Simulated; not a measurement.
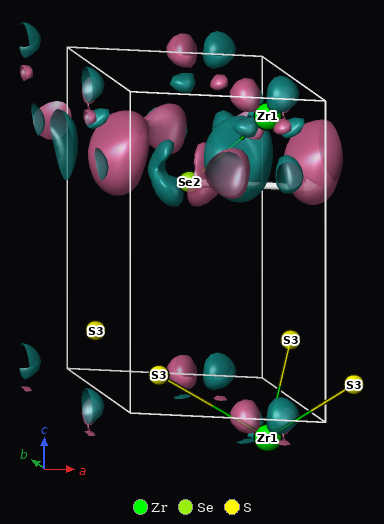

Figure 1: ZrSeS. Se2 was moved by 0.15 Å along [1 0 0] in the axes of the cell drawn (arrow, not to scale). Change of the density less the rigid motion of the neutral atom's own density: teal surfaces at +0.01 and pink ones at −0.01 e/Å³, in the cell of the calculation (origin moved) seen slightly off an axis.

Space group P3m1; the calculation finds a residual pressure of about −2 GPa at this fixed cell. The cell comes from a database of computed structures, not from a measurement.

The calculation used an electronic-structure code, DFT PBEsol, scalar-relativistic, plane waves, PAW.

Core electrons are frozen (PAW), so the fields are smoothed inside the atomic spheres.

**Describe the electronic response.**

About 0.09 e is rearranged in the cell. Outside the cores the largest gain, 0.04 e/Å³, lies 1.3 Å from a selenium nucleus and 1.4 Å from a zirconium one, and the largest loss, 0.03 e/Å³, lies 1.4 Å from a zirconium nucleus and 1.5 Å from a selenium one.

**How much does the computed force on the atom change?**

The force on it changes by 0.50 eV/Å along the move, against it: a stiffness of about 3.3 eV/Å² for this sublattice shift.

Run times: 120 s (moved atom) and 65 s (base cell), on 1 thread of Arm Neoverse N1, with other jobs on the host.
